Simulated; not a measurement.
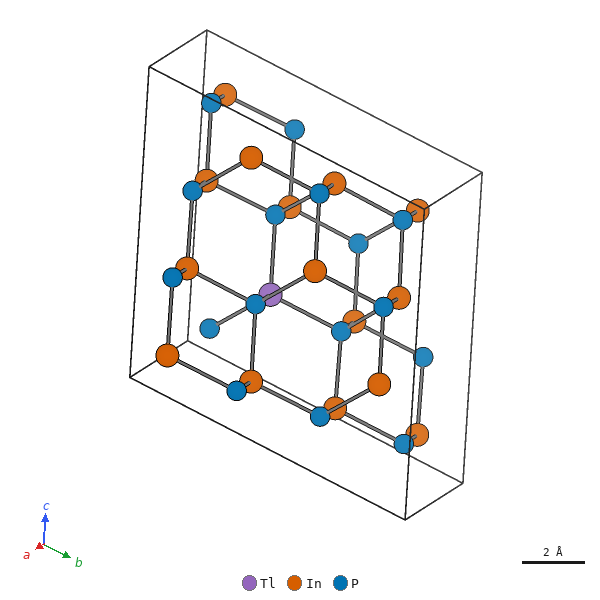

We look at a ball-and-stick model of the crystal slightly off an axis. Thin lines show the supercell, with boundary atoms drawn in all their periodic places. The host is InP, in a cell of 32 sites, and the cell carries a charge of -1.

Question: What defect is present?

Answer: Thallium on an indium site (a substitutional impurity). It is bonded to four P in a tetrahedral arrangement at about 2.7 Å.

Computational set-up: DFT PBE, scalar-relativistic, plane waves, PAW, a basis cut at 420 eV, a 2×2×2 sampling of the Brillouin zone, Gaussian smearing of 0.02 eV, collinear spins.

Question: Is there a net moment in the defective cell?

Answer: No net moment in this solution.

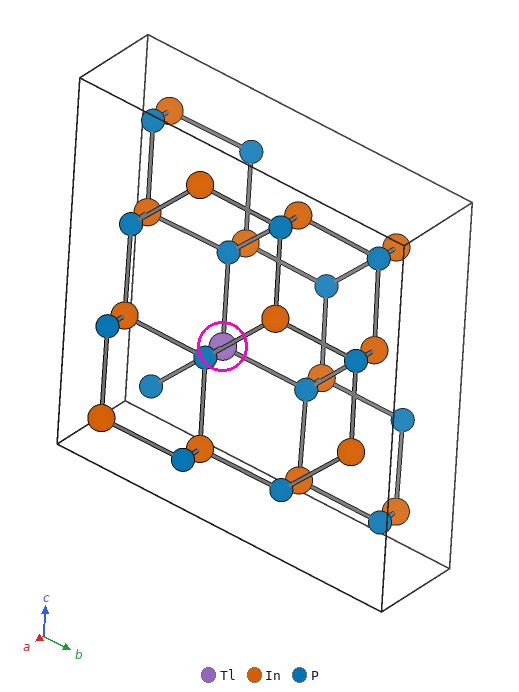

The same cell with a ring at the defect's site.

The atoms were relaxed in the host's cell with DFT PBE, scalar-relativistic, plane waves, PAW.

The PBE relaxation behind this (32 atoms in its input) needed 54 s (wall time) on 4 threads of Intel Xeon 6975P-C (Granite Rapids), with a peak memory of 3 GiB. The machine was shared with other jobs. The program was a development build.
